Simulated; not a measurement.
Input file:

```
crystal:
  lattice:
    - [2.4656677093, 0.0, 0.0]
    - [-1.2328338546, 2.1353308736, 0.0]
    - [0.0, 0.0, 17.5000661151]
  atoms:
    - { symbol: C, position: [0.6666666667, 0.3333333333, 0.2571437747] }
    - { symbol: C, position: [0.3333333333, 0.6666666667, 0.2571418857] }
    - { symbol: C, position: [1.1666666667, 0.6666666667, 0.4320021459] }
    - { symbol: C, position: [1.5, 0.3333333333, 0.4320002569] }
basis:
  ecutwfc: 420
kpoints:
  mp_grid: { grid: [15, 15, 1] }
hamiltonian:
  xc: pbe
  dispersion: d3bj
scf:
  occupations: { method: gaussian, width: 0.1 }
output:
  forces: true
  eigenvalues: true
  write_density: true
  write_potential: true
  elf: true
  volumetric_format: npy
efield:
  axis: 3
  dipole_correction: true
  ramp_width: 0.04
```

Run with:

```sh
dft run input.yaml --threads 4 --pin off --max-ram 12288MiB --backend cpu --events-out ev --progress --plain --runs-dir out
```

A point of a scan over the structure, not its minimum.

The calculation used DFT PBE+D3(BJ), scalar-relativistic, plane waves, PAW.

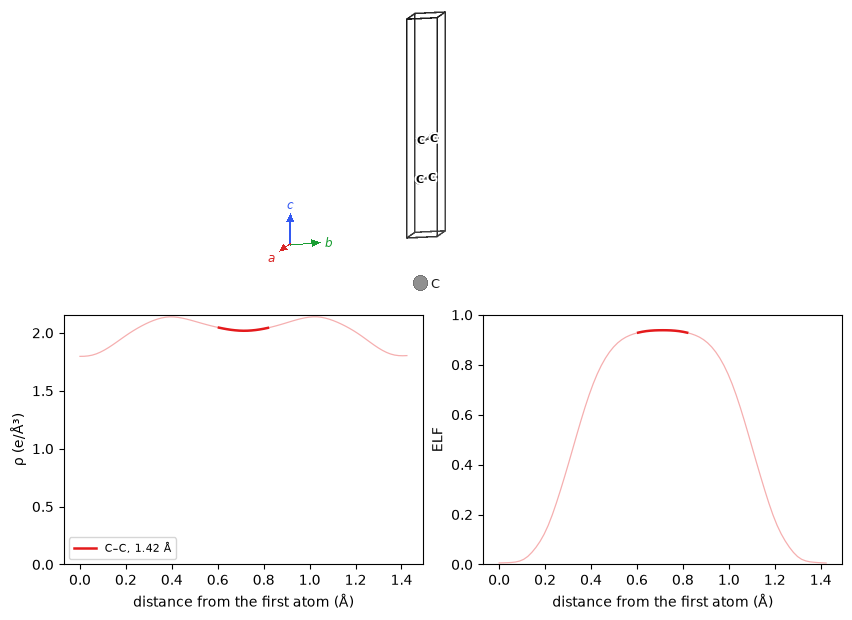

C (slab). Valence pseudo-density and ELF along straight lines between neighbouring atoms. Thin, pale parts lie inside the atomic spheres. The structure is drawn too.

Core electrons are frozen (PAW), and the valence fields are smoothed inside the atomic spheres.

> What kind of bonding do the profiles show?

C–C (1.42 Å): ρ is about 2 e/Å³ halfway; the ELF peaks at about 0.95 between the atoms, as expected for a covalent bond.

The PBE+D3(BJ) single point behind this (4 atoms in its input) took 3.8 s of wall time on 4 threads of Arm Neoverse V1, with a peak memory of 0.42 GiB. The host was shared, so the time is rough. The program was a development build.
